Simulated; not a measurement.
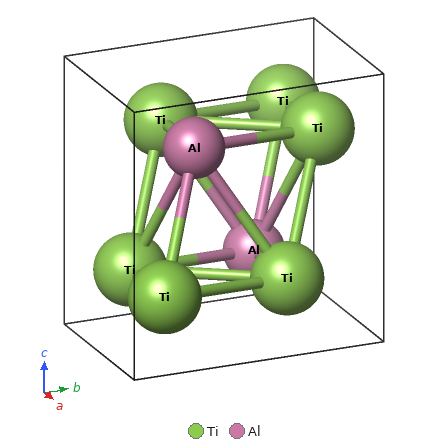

System: Ti₃Al, space group P6_3/mmc (No. 194). The picture shows the cell.

Starting cell:
```
CELL_PARAMETERS angstrom
5.75534 0.00000 0.00000
-2.87767 4.98427 0.00000
0.00000 0.00000 4.65414
ATOMIC_POSITIONS crystal
Ti 0.83021 0.16979 0.25000
Ti 0.66042 0.83021 0.75000
Ti 0.83021 0.66042 0.25000
Ti 0.16979 0.83021 0.75000
Ti 0.33958 0.16979 0.25000
Ti 0.16979 0.33958 0.75000
Al 0.33333 0.66667 0.25000
Al 0.66667 0.33333 0.75000
```

Method: one atom of a crystal moved along a line, all else fixed, by plane-wave density functional theory with PAW datasets, free energies less that of the undisturbed cell; scalar-relativistic. Level: PBE, no spin polarisation.

wave cutoff 420 eV; k mesh 12×12×8; occupations Gaussian; smearing width 0.15 eV; k shift (0, 0, 0) (mesh steps); start relaxed; moved atom 1; direction (−0.7004, −0.4198, −0.5772) (Cartesian unit vector).

Describe the result: the energy change and force along the direction (sum over moved atoms) against displacement. The displacement takes the values −0.60, −0.45, −0.30, −0.15, 0.00, 0.15, 0.30, 0.45, 0.60 Å.

The energy rises on both sides of the starting structure, which is therefore the lowest of these points. The energy change is 1.37 eV/cell at displacement −0.60 Å and 1.40 eV/cell at 0.60 Å; the lowest computed point is at displacement 0.00 Å (0.00 eV/cell). The force along the direction (sum over moved atoms) falls from 4.70 eV/Å at displacement −0.60 Å to −4.45 eV/Å at 0.60 Å, and changes sign near 0.00 Å. The harmonic force constant k (E = k x²/2 near the start) is 7.24 eV/Å².

```
displacement (Å)  energy change (eV/cell)  force along the direction (sum over moved atoms) (eV/Å)
           -0.60                     1.37                                                     4.70
           -0.45                     0.76                                                     3.48
           -0.30                     0.33                                                     2.24
           -0.15                     0.08                                                     1.08
            0.00                     0.00                                                     0.00
            0.15                     0.08                                                    -1.13
            0.30                     0.35                                                    -2.37
            0.45                     0.79                                                    -3.57
            0.60                     1.40                                                    -4.45
```

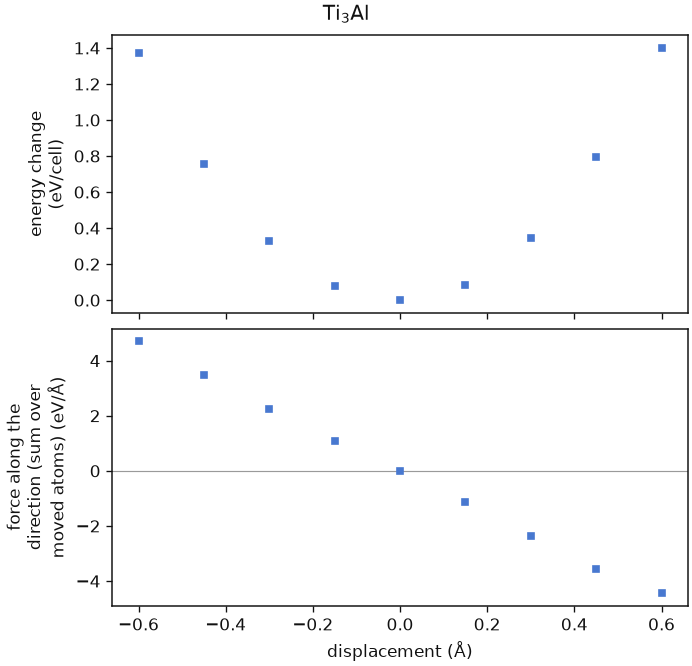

Time and hardware: 9 of the runs behind this (PBE single point; inputs of 8 atoms) took 23 to 91 s of wall time each (median 72 s), on 2 threads of Intel Xeon at 2.7 GHz or virtual AMD Turin (Zen 5). Launch command: `dft run input.yaml --threads 2 --pin off --max-ram 5120MiB --backend cpu --events-out ev --progress --plain --runs-dir out`. The hosts were shared, and the program was a development build.
